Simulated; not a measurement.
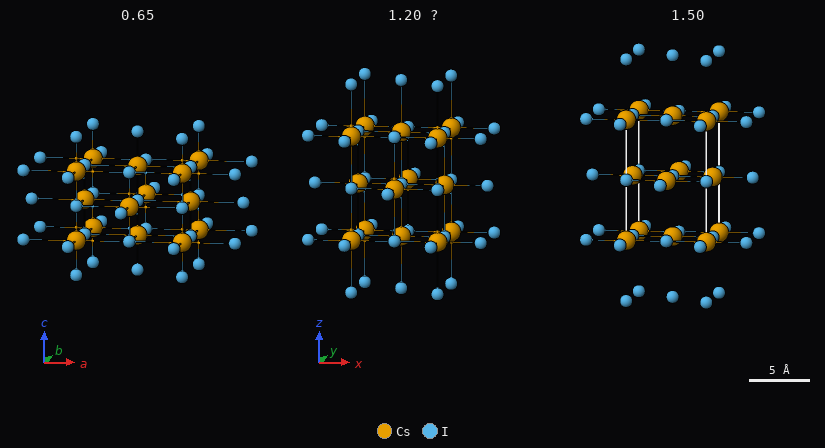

A crystal of CsI (Fm-3m): the ratio of the cell's length along z to its lengths across, counted as 1 for the reference, is changed at fixed volume (a tetragonal or Bain path), with the atoms kept at their fractional coordinates. x, y and z are the Cartesian axes of the input. The picture is a ball-and-stick view of the conventional cell (4 times the calculation's cell), seen along the b axis, with a slight tilt. Lengths and directions refer to the drawn axes.

All numbers below come from DFT LDA, scalar-relativistic, plane waves, PAW. Settings: plane-wave cutoff 420 eV; k-point mesh 6 × 6 × 6; occupations gaussian; smearing width 0.05 eV; no spin polarisation. Energies (free energies at the smearing named) are counted from the cell as listed in its source, which wasn't relaxed.

| axial ratio over its reference value | ΔE (meV/atom) |
| --- | --- |
| 0.650 | 926 |
| 0.707 | 476 |
| 0.780 | 186 |
| 0.850 | 63 |
| 0.920 | 14 |
| 0.960 | 3 |
| 1.000 | 0 |
| 1.050 | 4 |
| 1.100 | 13 |
| 1.200 | ? |
| 1.300 | 85 |
| 1.414 | 151 |
| 1.500 | 215 |

Fill in the missing row.

A straight line between the two neighbours gives 49 meV/atom. A cubic through the four nearest rows (1.050, 1.100, 1.300, 1.414) gives, with Lagrange weights, (−0.4703)(4) + (1.0223)(13) + (0.5632)(85) + (−0.1151)(151) = 42 meV/atom. The calculation gives 42 meV/atom, so the cubic is right to the digits shown and the straight line 7 meV/atom too high, as the curve bends upwards here.

The whole profile:

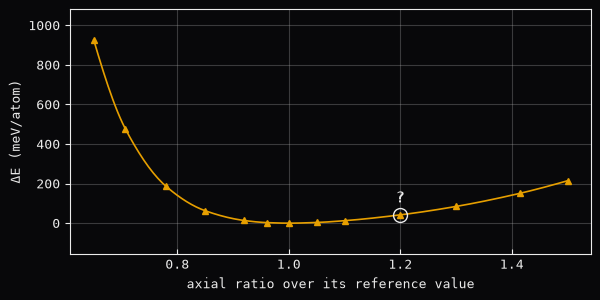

Time and hardware: 13 of the runs behind this (LDA single point; inputs of 2 atoms) needed 2 to 3.5 s of wall time each (median 3.4 s), on one thread (processor not recorded). The program was a development build.
